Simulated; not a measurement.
Structure data:

```yaml
crystal:
  lattice:
    - [4.61000, 0.00000, 0.00000]
    - [0.00000, 4.61000, 0.00000]
    - [0.00000, 0.00000, 4.61000]
  atoms:
    - { symbol: Sb, position: [0.00000, 0.00000, 0.00000] }
    - { symbol: Sb, position: [0.00000, 0.50000, 0.50000] }
    - { symbol: Sb, position: [0.50000, 0.00000, 0.50000] }
    - { symbol: Sb, position: [0.50000, 0.50000, 0.00000] }
```

Summarise the structure in words.

Answer. The element is antimony. The lattice is face-centred cubic and the space group Fm-3m (No. 225). It belongs to the family called face-centred cubic (Cu type). The cell holds four atoms. Around each Sb lie twelve Sb in a cuboctahedral arrangement at 3.26 Å. The bonds build a three-dimensional framework.

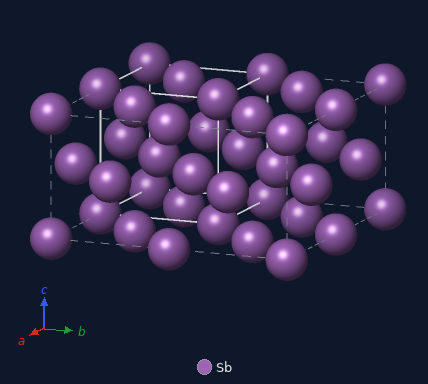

Drawn in the spheres-only manner and seen slightly off an axis. The conventional unit cell (solid box) is repeated to 2×2×1 cells. Colours: antimony purple.

The initial geometry was a structure as deposited in the Crystallography Open Database. Earlier steps of the study may have refined or changed the cell and positions. It was run through an electronic-structure code as a DFT input.

At this level of theory the cell isn't at rest (compressed, at 9 GPa), so its distances can differ from those at equilibrium, the more so the softer the solid.

Cost: the run behind this took 6.6 s of wall time on one thread (processor not recorded). The program was a development build.
